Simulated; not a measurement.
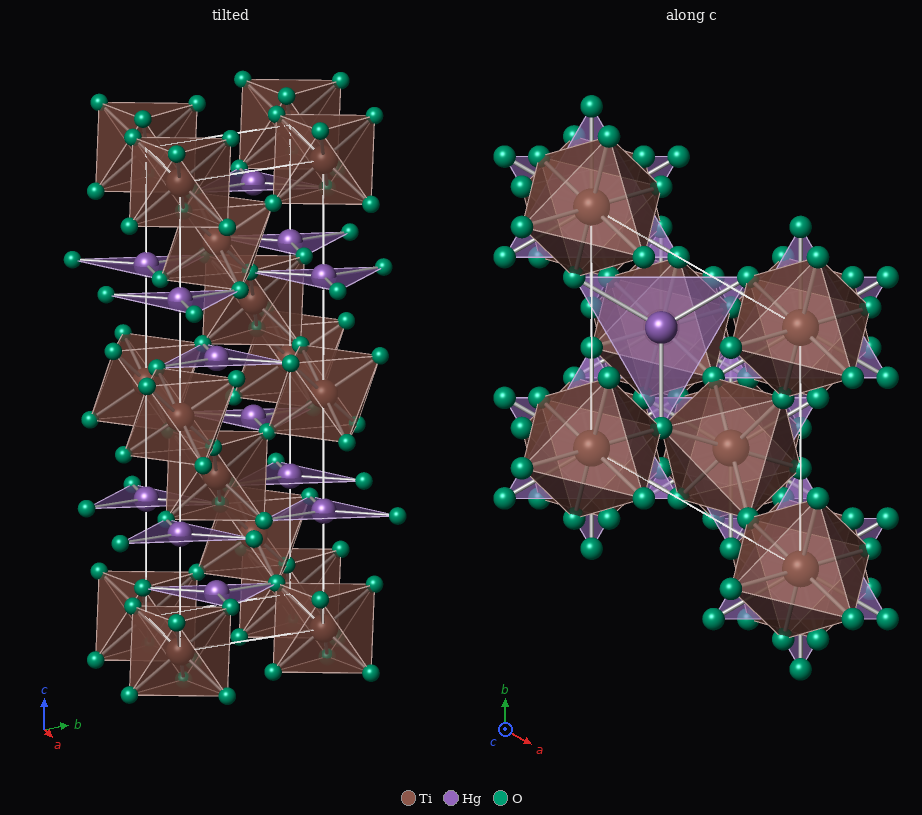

View slightly off an axis and along the c axis, drawn as a polyhedral model. One conventional unit cell is framed, with atoms on its boundary repeated. Some atoms of the next cells are drawn as well. Cell: a = 5.38 Å, b = 5.38 Å, c = 13.64 Å, α = 90.00°, β = 90.00°, γ = 120.00°.

It derives from a structure as deposited in the Crystallography Open Database. Earlier steps of the study may have refined or changed the cell and positions. The program was used for an electronic-structure calculation on it.

**Caption:**

Formula: TiHgO3. It is rhombohedral (trigonal R), space group R-3c (No. 167). One cell contains 6 Ti, 6 Hg, 18 O, 30 atoms in all. The polyhedra are HgO3 triangles and TiO6 octahedra; they share corners. The coordination shell of Ti holds six O in an octahedral arrangement at about 2.0 Å. Hg is linked to three O in a trigonal planar arrangement at about 2.2 Å. O is coordinated by two Ti and one Hg (about 2.0 Å to Ti, 2.2 Å to Hg). The bonds build a three-dimensional framework.

Computational set-up: unnamed code, DFT r2SCAN, scalar-relativistic, plane waves, PAW, plane-wave cutoff 500 eV, k-points about 0.24 Å⁻¹ apart, Gaussian smearing of 0.02 eV, no spin polarisation.

**Is the electronic structure metallic or gapped?**

A semiconductor at this level, with a gap of 1.83 eV, direct.

**What net charge does each kind of atom have (Bader)?**

Ti +2.37 e; Hg +1.12 e; O -1.16 e.

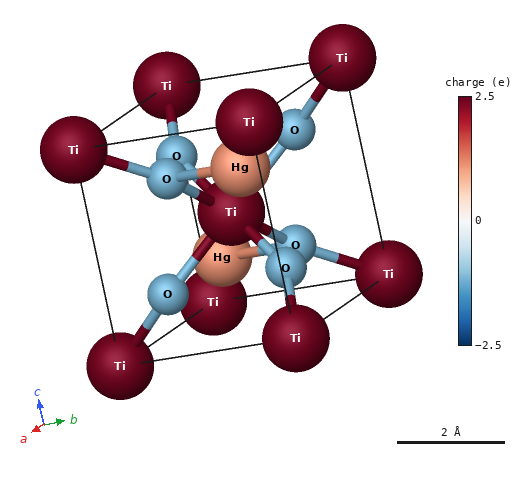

The atoms coloured by those charges. The run's cell of 10 atoms is drawn in a reduced setting, so axes and origin can differ from the first picture.

**Is this an equilibrium geometry for the method given?**

Yes. All forces vanish to within 0.01 eV/Å. The pressure is 0.0 GPa, close to zero.

The r2SCAN single point behind this (10 atoms in its input) took 58 s of wall time on 2 threads (processor not recorded). Command: `dft run input.yaml --threads 2 --pin off --max-ram 5120MiB --backend cpu --events-out ev --progress --plain --runs-dir out`. The program was a development build.
